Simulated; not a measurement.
Run report: Al7P8 (charge −3), single-point calculation

System: Al7P8 (defect cell, 15 atoms in the cell, total charge −3).
Method: DFT PBE, scalar-relativistic, plane waves, PAW, PAW set soft_1, no spin polarisation.

The structure derives from an entry of the Crystallography Open Database. Figures and captions count atoms from 1; the log counts them from 0 in places.

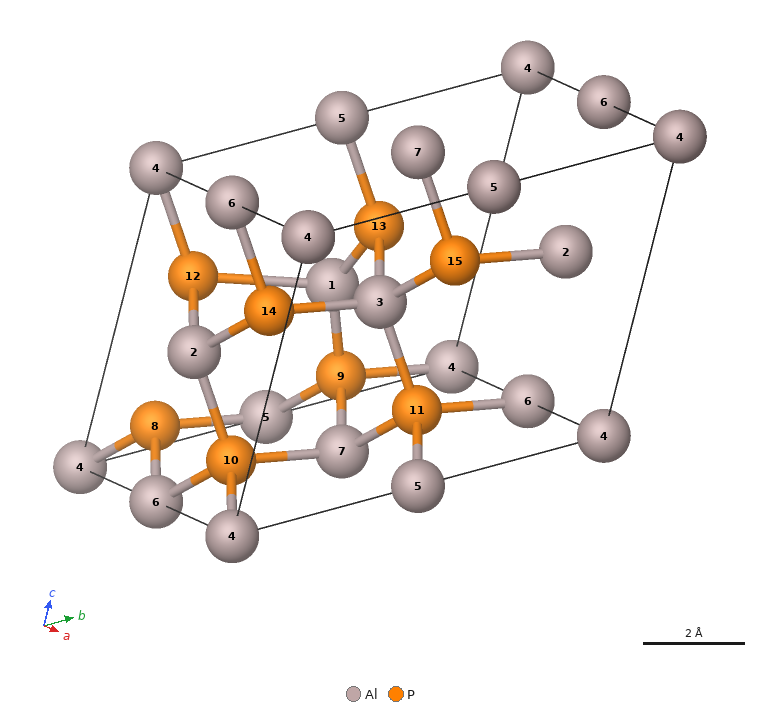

Figure 1. The structure (ball-and-stick view of the cell of the calculation, seen slightly off an axis; atoms are numbered from 1 in the order of the input).

## The input
```yaml
crystal:
  lattice:
    - [0.0, 5.5065207351, -5.5065207351]
    - [5.5065207351, 5.5065207351, 0.0]
    - [5.5065207351, 0.0, -5.5065207351]
  atoms:
    - { symbol: Al, position: [0.0642063124, 0.5625, 0.4357936876] }
    - { symbol: Al, position: [0.5, 0.0, 0.5] }
    - { symbol: Al, position: [0.5, 0.5, 0.5] }
    - { symbol: Al, position: [0.0, 0.0, 1.0] }
    - { symbol: Al, position: [0.0, 0.5, 1.0] }
    - { symbol: Al, position: [0.5, 0.0, 1.0] }
    - { symbol: Al, position: [0.5, 0.5, 1.0] }
    - { symbol: P, position: [0.125, 0.125, 0.125] }
    - { symbol: P, position: [0.125, 0.625, 0.125] }
    - { symbol: P, position: [0.625, 0.125, 0.125] }
    - { symbol: P, position: [0.625, 0.625, 0.125] }
    - { symbol: P, position: [0.125, 0.125, 0.625] }
    - { symbol: P, position: [0.125, 0.625, 0.625] }
    - { symbol: P, position: [0.625, 0.125, 0.625] }
    - { symbol: P, position: [0.625, 0.625, 0.625] }
total_charge: -3
basis:
  ecutwfc: 420
kpoints:
  mp_grid: { grid: [4, 4, 4] }
hamiltonian:
  xc: pbe
  pseudopotentials: { kind: paw, paw: { folder: soft_1 } }
scf:
  occupations: { method: gaussian, width: 0.05 }
output:
  forces: true
  stress: true
  eigenvalues: true
  write_density: true
  write_potential: true
  elf: true
  volumetric_format: npy
```

Run on 4 threads of AMD EPYC (Zen 5), 32 GiB of memory available, shared host.

Run as:
```bash
dft run input.yaml --threads 4 --pin off --max-ram 8192MiB --backend cpu --events-out ev --progress --plain --runs-dir out
```

## Log
```
Engine: dft, x86_64-unknown-linux-gnu
Pseudopotentials: kind: paw
Pseudopotential: Al, paw, valence charge 3, recommended cutoff 420 eV (normal), [file]
Pseudopotential: P, paw, valence charge 5, recommended cutoff 420 eV (normal), [file]
Functional definition: PBE
  parameter kappa = 0.804
  parameter beta = 0.06672455060314922
  exchange = pbe_x(kappa = kappa, mu = beta*pi^2/3)
  correlation = pbe_c(beta = beta)
Crystal: 15 atoms, lattice volume = 333.935 Å³
Basis set: ecut = 420 eV, 6423 PW (Γ), exchange–correlation on 108×108×108 points (8 copies of the dense FFT grid, shifted against one another)
Bands: 47, of which v1, the nominal top of the filled ones, is band 32 counted from 1 (31 counted from 0)
Symmetry: 1 space group operations
Space group: P1 (ITA 1), of the structure as read, at distance tolerance 6.9e-5 Å
k-points: 36 of 64 (time reversal used)
Non-local potential: Al, projectors of the file, l = 0: 2, l = 1: 2, l = 2: 1
Non-local potential: P, projectors of the file, l = 0: 2, l = 1: 2, l = 2: 1
PAW form: soft (Blöchl's): semilocal exchange-correlation on the pseudo side does not see the compensation charge
PAW one-centre angular grid: Al, 110 points (default); XC on 64 Gauss nodes
PAW one-centre angular grid: P, 110 points (default); XC on 64 Gauss nodes
Initial density: superposition of atomic densities (chi_scale 0.1, normalization cell, long waves kept (reshape's long-wave potential 0.03 eV rms))
Initial wavefunctions: pseudopotential atomic-orbital guess
Functional: x = pbe(κ = 0.804, μ = 0.2195149727645171), c = pbe(β = 0.06672455060314922)
SCF iter   1: F=—  HF=-9798.183565 eV  |F-HF|=—  |Δ(HF+E_count)|=         —  Δρ=3.76e-2  dr2=7.34e0  ethr=3.10e-3  ⟨swp⟩=11.7  Hψ=11315  notcnv=0  defer=29
preconditioner: auto → Resta (q_TF=auto, 2.072 Å⁻¹)  ε∞=4.8  [insulator: Δε(μ)=0.469 eV  Ē_g=8.304 eV  σ=0.050 eV  W_gap=1.00  n_scr=58 (ndim 8)  ℏωp=16.3 eV  f_vac=0.000  D(μ)=0.00/eV (n_scr^D=0)  ε∞_Penn≈4.8]
SCF iter   2: F=—  HF=-9796.633385 eV  |F-HF|=—  |Δ(HF+E_count)|=    1.55e0  Δρ=2.08e-2  dr2=1.86e0  ethr=3.10e-3  ⟨swp⟩=3.1  Hψ=3136  notcnv=0  defer=301
SCF iter   3: F=—  HF=-9796.195852 eV  |F-HF|=—  |Δ(HF+E_count)|=   4.38e-1  Δρ=3.42e-3  dr2=4.85e-2  ethr=2.90e-3  ⟨swp⟩=2.6  Hψ=2502  notcnv=0  defer=301
SCF iter   4: F=—  HF=-9796.200186 eV  |F-HF|=—  |Δ(HF+E_count)|=   4.33e-3  Δρ=1.03e-3  dr2=1.11e-2  ethr=7.58e-5  ⟨swp⟩=3.4  Hψ=3258  notcnv=0  defer=290
SCF iter   5: F=—  HF=-9796.200532 eV  |F-HF|=—  |Δ(HF+E_count)|=   3.46e-4  Δρ=5.89e-4  dr2=2.83e-3  ethr=1.73e-5  ⟨swp⟩=2.1  Hψ=2290  notcnv=0  defer=290
SCF iter   6: F=—  HF=-9796.200603 eV  |F-HF|=—  |Δ(HF+E_count)|=   7.08e-5  Δρ=1.59e-4  dr2=1.84e-4  ethr=4.42e-6  ⟨swp⟩=2.1  Hψ=1997  notcnv=0  defer=290
SCF iter   7: F=—  HF=-9796.200688 eV  |F-HF|=—  |Δ(HF+E_count)|=   8.53e-5  Δρ=5.23e-5  dr2=2.21e-5  ethr=2.87e-7  ⟨swp⟩=2.5  Hψ=2539  notcnv=0  defer=290
SCF iter   8: F=—  HF=-9796.200783 eV  |F-HF|=—  |Δ(HF+E_count)|=   9.50e-5  Δρ=1.35e-5  dr2=1.61e-6  ethr=3.45e-8  ⟨swp⟩=2.1  Hψ=2330  notcnv=0  defer=290
SCF iter   9: F=-9796.200784 eV  HF=-9796.200784 eV  |F-HF|=3.50e-9  |Δ(HF+E_count)|=   3.55e-7  Δρ=3.93e-6  dr2=9.41e-8  ethr=1.56e-10  ⟨swp⟩=25.2  Hψ=19401  notcnv=0
SCF 1 converged in 9 iterations: F = -9796.200784 eV  dr2 = 9.41e-8
  greatest PAW one-centre occupation: 0.790 electrons in one spin orbital (limit 2), on the P atom at site 11 (counted from 0), in its partial waves of l = 0
```

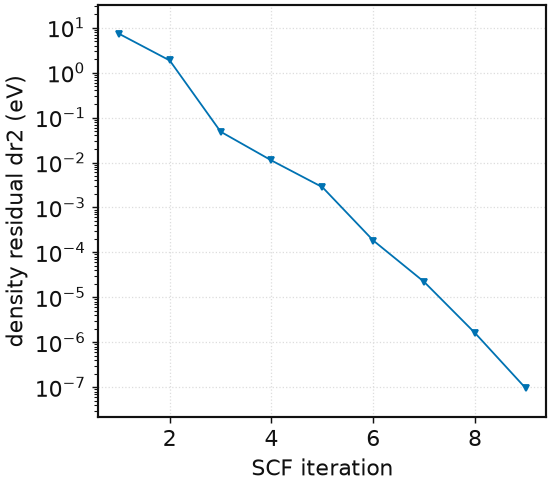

Figure 2. Convergence of the self-consistent field: density residual dr2 against the SCF iteration. The residual falls at every step.

```
SCF converged after 9 iterations
Free energy (F): -9796.200784 eV
Harris-Foulkes:  -9796.200784 eV  (|F-HF|=3.50e-9)
Internal energy: -9796.197587 eV  (E = F + TS)
E sigma→0 (E₀):  -9796.199186 eV
Entropy (-TS):   -0.003197 eV (-0.213 meV/atom)
Fermi energy:    5.685408 eV
--- Per-component energies (eV) ---
  E_band       = 0.491124
  E_kinetic    = 738.734441
  E_local      = -703.414689  (includes V_loc(G=0)·N_el)
  E_nonlocal   = 338.392968
  E_hartree    = 218.807431
  E_xc         = -870.650096
  E_vxc        = -722.277775  (∫ρ·V_xc dr)
  E_paw        = -7754.542128  (= ΣΔE_a)
  E_vpaw       = -88.560012  (= ΣTr[D̂ρ^β])
  E_aug_tail   = -0.000018  (compensation charges beyond the density's cutoff)
  E_ewald      = -1763.525496
  E_smearing   = -0.003197  (= −TS)
  E_closure    = 0.000000  (closes the sum)
  E_deformation_potential = -33.149364  (in the stress; not in F)
  Σ components = -9796.200784   (vs F -9796.200784, Δ=0.00e0)
--- Forces (eV/Å), atoms counted from 1 ---
  atom   1  Al     0.86385625    -4.96511217    -1.68104360
  atom   2  Al     1.46169946    -0.62405546    -0.02862063
  atom   3  Al     0.12803246    -1.11622473    -0.45288351
  atom   4  Al    -0.14283815     1.87162083     0.43428427
  atom   5  Al    -1.45741133    -0.52829296     0.00128227
  atom   6  Al    -0.01749672     0.17947089     1.53107800
  atom   7  Al    -0.46106950     0.37600637     0.15540548
  atom   8  P      0.49432284    -0.29429887    -0.37582152
  atom   9  P     -2.51322544     1.55410910     2.57398174
  atom  10  P     -0.00188588    -0.10641809    -0.07909484
  atom  11  P      0.07943704     0.04413547    -0.04471420
  atom  12  P     -0.10804382     0.46304544     0.50878357
  atom  13  P      2.41072242     1.98002464    -1.80733455
  atom  14  P     -0.27516922     0.40301729    -0.37276391
  atom  15  P     -0.46093426     0.76298223    -0.36255206
  max |Σ_I F_I| component: 1.35e-5 eV/Å
--- Stress (GPa, compression-positive) ---
       -1.393374      -0.175657      -2.908744
       -0.175646      -4.435112      -0.404630
       -2.908737      -0.404619      -1.179475
  P = ⅓ Tr σ = -2.3360 GPa (-23.360 kbar)
--- Band table (eV; the first three rows and the last of 36) ---
  k-point 0: bands = ["-7.6224", "-6.4663", "-6.0542", "-5.5481", "-5.1755", "-4.6375", "-4.2909", "-3.8176", "-2.0663", "-1.9269", "-1.3557", "-1.3391", "-1.1552", "-0.7458", "1.5741", "1.7116", "1.8369", "1.9145", "2.0551", "2.1658", "2.3063", "2.8421", "3.3460", "3.4446", "3.5472", "3.6511", "3.7495", "3.8322", "4.4490", "5.1423", "5.4432", "5.5299", "5.6382", "5.8116", "5.8891", "5.9724", "6.1170", "6.5580", "6.7751", "6.8607", "6.9913", "7.2803", "8.1261", "8.3259", "8.4703", "8.6350", "8.6982"]
  k-point 1: bands = ["-7.5324", "-6.4494", "-6.0392", "-5.8226", "-5.2057", "-4.6878", "-4.3638", "-3.9165", "-1.8332", "-1.5792", "-1.1710", "-0.8871", "-0.8459", "-0.4291", "1.1370", "1.5378", "1.6246", "1.7784", "1.9139", "2.0459", "2.1273", "2.2237", "2.7201", "2.9203", "3.3464", "3.4367", "3.5128", "3.5911", "4.2578", "4.7793", "5.4516", "5.6727", "5.7372", "6.0202", "6.0756", "6.7233", "6.8021", "7.1521", "7.3659", "7.5458", "7.6780", "8.0485", "8.3719", "8.5350", "8.5961", "8.7149", "9.0333"]
  k-point 2: bands = ["-7.4209", "-6.4096", "-6.1202", "-6.0190", "-5.2387", "-4.7311", "-4.4309", "-4.0040", "-1.5554", "-1.2183", "-0.9608", "-0.5534", "-0.1736", "0.4129", "0.6746", "0.9194", "1.0266", "1.1425", "1.6176", "1.8725", "1.9342", "2.1775", "2.2872", "2.7246", "3.2529", "3.3147", "3.4430", "3.5151", "3.9850", "4.1253", "5.3667", "5.6171", "6.0892", "6.3161", "6.3853", "6.9790", "7.0143", "7.6429", "7.9510", "8.4120", "8.6172", "8.8174", "8.9152", "9.1061", "9.1242", "9.3325", "9.5296"]
  k-point 35: bands = ["-7.3157", "-6.7152", "-6.2528", "-5.4960", "-5.3836", "-4.8065", "-4.4760", "-3.8748", "-1.4574", "-1.0937", "-0.8587", "-0.7293", "-0.2876", "0.1235", "0.4783", "0.6971", "0.9228", "1.3101", "1.6784", "1.9527", "2.0941", "2.5958", "2.6073", "2.6859", "2.8526", "3.0099", "3.1055", "3.8314", "4.3646", "4.5971", "5.1705", "5.3913", "6.1582", "6.3868", "6.7450", "6.8518", "7.1497", "7.2052", "7.5119", "8.5560", "8.6913", "8.9144", "8.9200", "9.0394", "9.1942", "9.3719", "9.6515"]
```

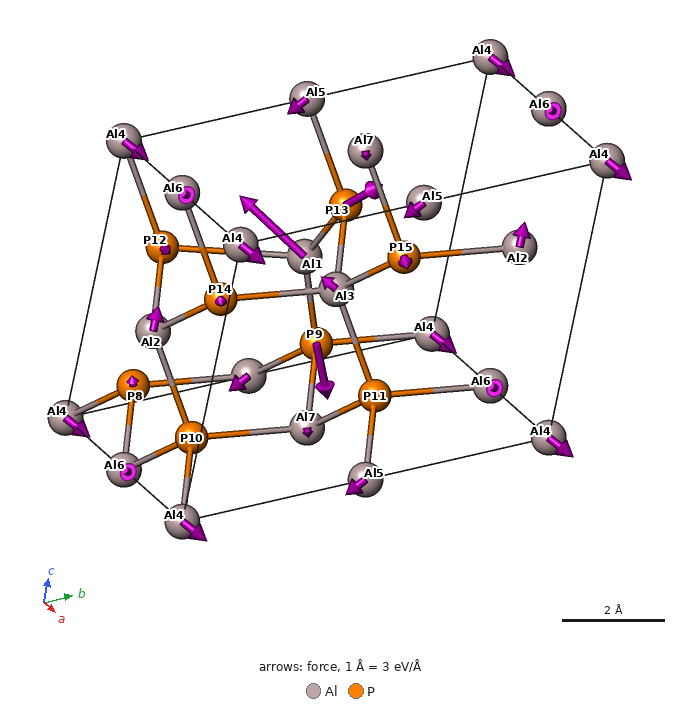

Figure 3. Forces on the atoms as pink arrows (ball-and-stick view of the cell of the calculation, seen slightly off an axis; atoms are numbered from 1 in the order of the input); the smallest are left out. The largest act on Al1 (5.31 eV/Å); P9 (3.92 eV/Å); P13 (3.61 eV/Å); Al4 (1.93 eV/Å). The geometry is not a stationary point of this energy.

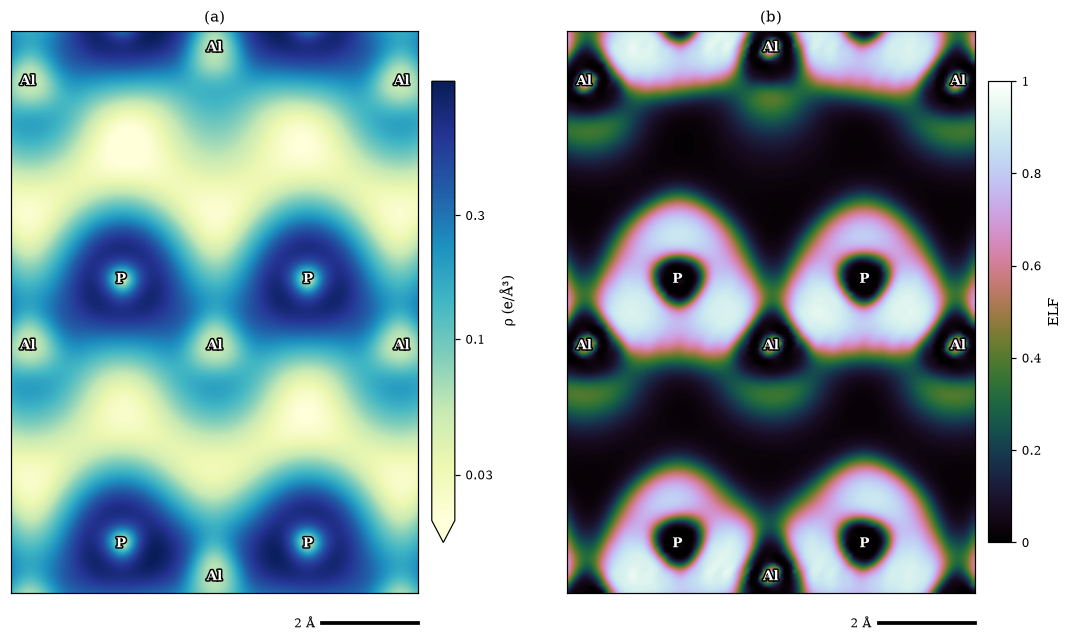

Figure 4. (a) valence electron density; (b) electron localisation function on the (11̄0) plane of the calculation cell. Al–P (2.06 Å): the density is about 0.79 e/Å³ at the midpoint; the ELF peaks at about 0.95 between the atoms, which marks a covalent bond. Al–P (2.38 Å): ρ is about 0.51 e/Å³ halfway; the ELF peaks at about 0.95 between the atoms (a shared electron pair). Away from the nuclei the density in this plane falls to 0.02 e/Å³ at its lowest. The fields are those of the smooth PAW valence density.

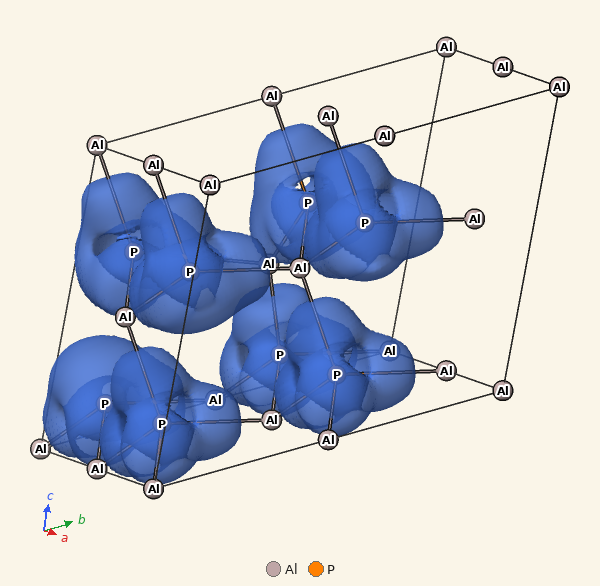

Figure 5. Isosurface of the electron localisation function at 0.75 (blue), seen slightly off an axis. Core shells and regions of very low density are left out. Sticks mark near contacts. The outline is the calculation cell. Values along the shortest contacts: Al–P (2.06 Å): the ELF peaks at about 0.95 between the atoms (localised, shared-pair bonding). Al–P (2.38 Å): the ELF peaks at about 0.95 between the atoms, as expected for localised, shared-pair bonding.

## Summary

| quantity | value |
| --- | --- |
| outcome | converged |
| electrons treated | 64 |
| free energy | −9796.2008 eV |
| Fermi energy | 5.685 eV |
| gap on the k-point mesh | none (metallic) |
| pressure | −2.34 GPa |
| largest force (length of the vector) | 5.313 eV/Å |
| wall time | 5.3 s (CPU time 20 s) |
| peak memory | 0.98 GiB |
